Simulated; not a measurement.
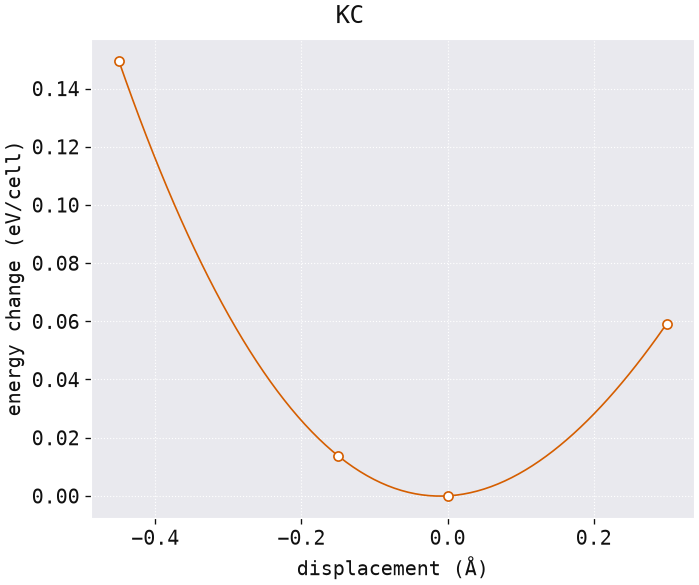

Caption: Energy change against displacement for KC, space group Fm-3m (No. 225).

The energy rises on both sides of the starting structure, which is therefore the lowest of these points. The energy change is 0.1496 eV/cell at displacement −0.45 Å and 0.0592 eV/cell at 0.30 Å; the lowest computed point is at displacement 0.00 Å (0.0000 eV/cell).

Calculation: one atom of a crystal moved along a line, all else fixed, by plane-wave density functional theory with PAW datasets, free energies less that of the undisturbed cell; scalar-relativistic. Level: PBE, collinear spin.

- wave cutoff: 420 eV
- k mesh: 10×10×6
- occupations: Gaussian
- smearing width: 0.05 eV
- k shift: (0, 0, 0) (mesh steps)
- start: relaxed
- moved atom: 1
- direction: (0.8152, −0.00015, −0.5792) (Cartesian unit vector)

Structure:
```
CELL_PARAMETERS angstrom
3.78143 -2.18396 -0.00705
3.78143 2.18396 -0.00705
-2.49896 0.00000 7.13511
ATOMIC_POSITIONS crystal
K 0.74989 0.25011 0.75000
K 0.25011 0.74989 0.25000
C 0.00000 0.50000 0.50000
C 0.50000 0.00000 0.00000
```

Note: state may not be the lowest.

Time and hardware: 4 of the runs behind this (PBE single point; inputs of 4 atoms) took 50 s to 2.6 min of wall time each, on one thread of AMD EPYC 7R13 (Zen 3). Launch command: `dft run input.yaml --threads 1 --pin off --max-ram 2560MiB --backend cpu --events-out ev --progress --plain --runs-dir out`. The hosts were shared, and the program was a development build.
